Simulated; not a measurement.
**P: a failed or faulty run and its cure**

System: P (R-3m, 2 atoms in the cell).
Method of run 1: DFT, PBE, plane waves, PAW, no spin polarisation.

The structure derives from a Materials Project entry. The run did not end well. Text and figures count atoms from 1; the logs count them from 0 in places.

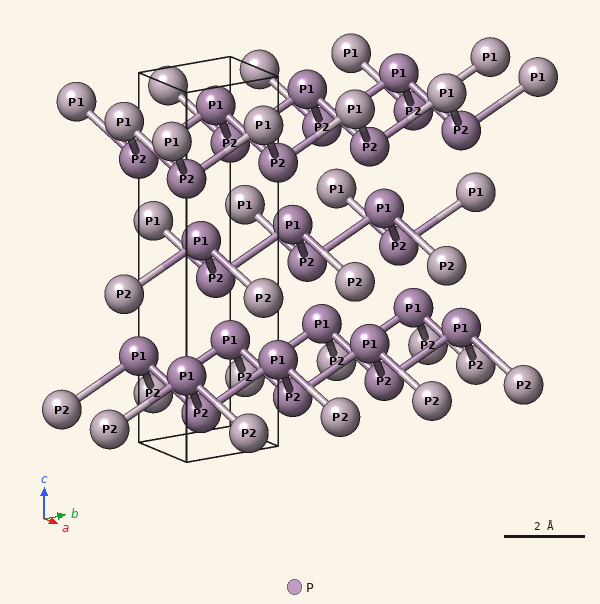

Fig. 1: The structure (ball-and-stick view of the cell 3 times as large as that of the calculation, set on its symmetry axes, repeated 1 × 3 × 1, seen slightly off an axis; neighbours outside the cell are drawn fainter; atoms are numbered from 1 in the order of the input). Near neighbours in the crystal (not all of them lie inside the picture): P has 3 P at 2.40 Å.

### Input, run 1
```yaml
crystal:
  lattice:
    - [1.7767030998, 1.025780013, 3.1282403593]
    - [-1.7767030998, 1.025780013, 3.1282403593]
    - [0.0, -2.0515600258, 3.1282403593]
  atoms:
    - { symbol: P, position: [0.2334706797, 0.2334706797, 0.2334706797] }
    - { symbol: P, position: [0.7665293203, 0.7665293203, 0.7665293203] }
basis:
  ecutwfc: 420
kpoints:
  mp_grid: { grid: [15, 15, 15] }
hamiltonian:
  xc: pbe
scf:
  occupations: { method: gaussian, width: 0.1 }
  max_iter: 1
output:
  forces: true
  eigenvalues: true
  stress: true
```

Command:
```bash
dft run input.yaml --threads 1 --pin off --max-ram 1331MiB --backend cpu --events-out ev --progress --plain --runs-dir out
```

Hardware: 1 thread of an Arm (aarch64) CPU, shared host.

### Output, shortened to warnings, some set-up lines, iterations and results (run 1)
```
Error: did not converge after 1 iterations: dr2 = 2.69e-3 (threshold 1.00e-7), under the density mixer `msr1`, which `scf.mixing.algorithm: auto` chose by the deck's other keys (type `scf.mixing.algorithm: msr1` to keep it); raise `scf.max_iter`, which need not help a stalled SCF, or adjust the mixing (`scf.mixing`) or, under a smearing, its width (`scf.occupations.width`, in either direction: …
Basis set: ecut = 420 eV, 665 PW (Γ), exchange–correlation on 54×54×54 points (8 copies of the dense FFT grid, shifted against one another)
Symmetry: 12 space group operations
k-points: 344 of 3375
Initial density: superposition of atomic densities (neutral atoms: chi_scale 0, normalization atom), corrected by the library's trained network
[...]
SCF iter   1: F=—  HF=-1511.181922 eV  |F-HF|=—  |Δ(HF+E_count)|=         —  Δρ=2.78e-3  dr2=2.69e-3  ethr=1.77e-3  ⟨swp⟩=5.5  Hψ=48847  notcnv=0
preconditioner: auto → none  [metal: Δε(μ)=0.021 eV  Ē_g=10.366 eV  σ=0.100 eV  W_gap=0.12  n_scr=8 (ndim 8)  ℏωp=20.1 eV  f_vac=0.000  D(μ)=0.37/eV (n_scr^D=0)  sad-step TF]
[...]
```

What should be changed in this input?

Answer. This input holds a deliberate fault: too few SCF iterations. The cap is below what the field needs. The run did not converge: “did not converge after 1 iterations: dr2 = 2.69e-3 (threshold 1.00e-7), under the density mixer `msr1`, which `scf.mixing.algorithm: auto` chose by the deck's other keys (type `scf.mixing.algorithm: msr1` to keep it) …” Its last values aren't those of a finished run.

A run of the same system that converges differs from this input as follows (lines with − go, lines with + come):
```diff
-  max_iter: 1
```

### Output, shortened to warnings, some set-up lines, iterations and results (run 2)
```
Basis set: ecut = 420 eV, 665 PW (Γ), exchange–correlation on 54×54×54 points (8 copies of the dense FFT grid, shifted against one another)
Symmetry: 12 space group operations
k-points: 344 of 3375
Initial density: superposition of atomic densities (neutral atoms: chi_scale 0, normalization atom), corrected by the library's trained network
[...]
SCF iter   1: F=—  HF=-1511.182418 eV  |F-HF|=—  |Δ(HF+E_count)|=         —  Δρ=2.86e-3  dr2=2.90e-3  ethr=1.77e-3  ⟨swp⟩=6.7  Hψ=26769  notcnv=0
SCF iter   2: F=—  HF=-1511.181622 eV  |F-HF|=—  |Δ(HF+E_count)|=   7.96e-4  Δρ=1.63e-3  dr2=9.81e-4  ethr=2.90e-5  ⟨swp⟩=1.8  Hψ=6853  notcnv=0
SCF iter   3: F=—  HF=-1511.181607 eV  |F-HF|=—  |Δ(HF+E_count)|=   1.54e-5  Δρ=3.62e-4  dr2=6.96e-5  ethr=9.81e-6  ⟨swp⟩=2.3  Hψ=4851  notcnv=0
SCF iter   4: F=—  HF=-1511.181587 eV  |F-HF|=—  |Δ(HF+E_count)|=   1.93e-5  Δρ=8.75e-5  dr2=2.04e-6  ethr=6.96e-7  ⟨swp⟩=2.7  Hψ=4563  notcnv=0
SCF iter   5: F=—  HF=-1511.181588 eV  |F-HF|=—  |Δ(HF+E_count)|=   7.98e-7  Δρ=2.35e-5  dr2=2.61e-7  ethr=2.04e-8  ⟨swp⟩=2.2  Hψ=5002  notcnv=0
SCF iter   6: F=-1511.181588 eV  HF=-1511.181588 eV  |F-HF|=1.43e-8  |Δ(HF+E_count)|=   8.21e-8  Δρ=6.92e-6  dr2=2.13e-8  ethr=1.00e-9  ⟨swp⟩=7.5  Hψ=17701  notcnv=0
SCF 1 converged in 6 iterations: F = -1511.181588 eV  dr2 = 2.13e-8
SCF converged after 6 iterations
Free energy (F): -1511.181588 eV
Harris-Foulkes:  -1511.181588 eV  (|F-HF|=1.43e-8)
Internal energy: -1511.179683 eV  (E = F + TS)
E sigma→0 (E₀):  -1511.180636 eV
Entropy (-TS):   -0.001905 eV (-0.952 meV/atom)
Fermi energy:    9.140965 eV
--- Per-component energies (eV) ---
  E_band       = 24.483515
  E_kinetic    = 137.204433
  E_local      = -77.345721  (includes V_loc(G=0)·N_el)
  E_nonlocal   = 66.894888
  E_hartree    = 16.357108
  E_xc         = -121.785049
  E_vxc        = -120.127481  (∫ρ·V_xc dr)
  E_paw        = -1138.388999  (= ΣΔE_a)
  E_vpaw       = -14.856409  (= ΣTr[D̂ρ^β])
  E_aug_tail   = 0.000007  (compensation charges beyond the density's cutoff)
  E_ewald      = -394.116351
  E_smearing   = -0.001905  (= −TS)
  E_closure    = -0.000000  (closes the sum)
  Σ components = -1511.181588   (vs F -1511.181588, Δ=0.00e0)
--- Forces (eV/Å), atoms counted from 1 ---
  atom   1  P      0.00000000    -0.00000000    -0.87232891
  atom   2  P     -0.00000000     0.00000000     0.87232891
  max |Σ_I F_I| component: 0.00e0 eV/Å
--- Stress (GPa, compression-positive) ---
       -6.758261      -0.000000      -0.000000
       -0.000000      -6.758261      -0.000000
       -0.000000      -0.000000      -7.106021
  P = ⅓ Tr σ = -6.8742 GPa (-68.742 kbar)
```

### The two runs side by side

```csv
quantity,run 1,run 2
outcome,not converged,converged
free energy per atom (eV),–,−755.5908
gap on the mesh (eV),–,0.00
pressure (GPa),–,−6.87
volume per atom (Å³),–,17.10
largest force (eV/Å),–,0.872
SCF iterations,–,6
irreducible k-points,–,344
plane waves at Γ,–,665
wall time (shared host),3.1 s,5.5 s
```

Notes on run 2: The cell is under a tension of 6.9 GPa at this level, so it is not at its volume of zero pressure.
